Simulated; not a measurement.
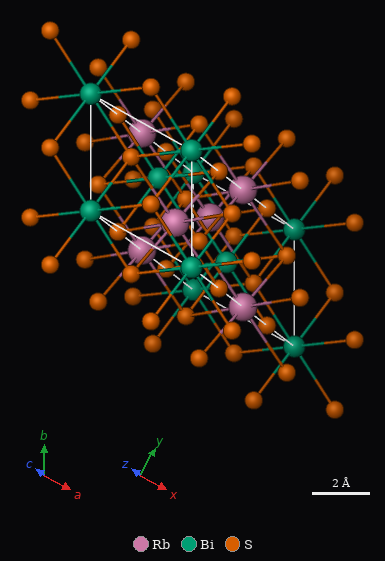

A scan of crystalline RbBiS₂ (R-3m): the cell is strained along x alone, with the atoms kept at their fractional coordinates. x, y and z are the Cartesian axes of the input. The picture shows the reference cell. The picture is a ball-and-stick view of the conventional cell (3 times the calculation's cell), seen along the c axis, with a slight tilt. Lengths and directions refer to the drawn axes.

Level of theory: DFT LDA, scalar-relativistic, plane waves, PAW. (plane-wave cutoff 420 eV; k-point mesh 9 × 9 × 9; occupations gaussian; smearing width 0.05 eV; no spin polarisation). Energies (free energies at the smearing named) are counted from the cell as listed in its source, which wasn't relaxed.

```
Rb Bi S
1.0
     2.07775    1.19959    7.71385
    -2.07775    1.19959    7.71385
     0.00000   -2.39917    7.71385
Rb Bi S
1 1 2
Direct
  0.50000 0.50000 0.50000
  0.00000 0.00000 0.00000
  0.73385 0.73385 0.73385
  0.26615 0.26615 0.26615
```

### What energies does the calculation give (the strain: −0.020, −0.010, 0.000, 0.005, 0.015)?

| strain | ΔE (meV/atom) |
| --- | --- |
| −0.020 | −6.3 |
| −0.010 | −3.9 |
| 0.000 | 0.0 |
| 0.005 | 2.5 |
| 0.015 | 8.5 |

The lowest computed point lies at the strain −0.02 (−6.3 meV/atom). The energy is still falling at the end of the range, so the minimum along this coordinate lies there or beyond. The unrelaxed reference is under a pressure of −2.7 GPa, which tilts the curve. The distortion takes the space group from R-3m to C2/m. At the strain −0.02 the cell of the drawing goes a 4.155 → 4.072 Å, b 4.155 → 4.135 Å, γ 120.0° → 119.5°.

As a plot:

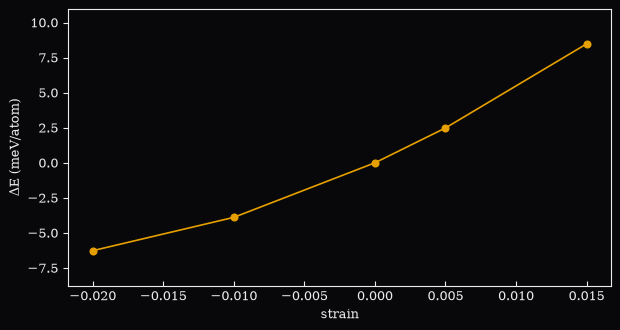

Time and hardware: 5 of the runs behind this (LDA single point; inputs of 4 atoms) took 6.6 to 14 s of wall time each (median 13 s), on one thread (processor not recorded). Launch command: `dft run input.yaml --threads 1 --pin off --max-ram 1228MiB --backend cpu --events-out ev --progress --plain --runs-dir out`. The program was a development build.
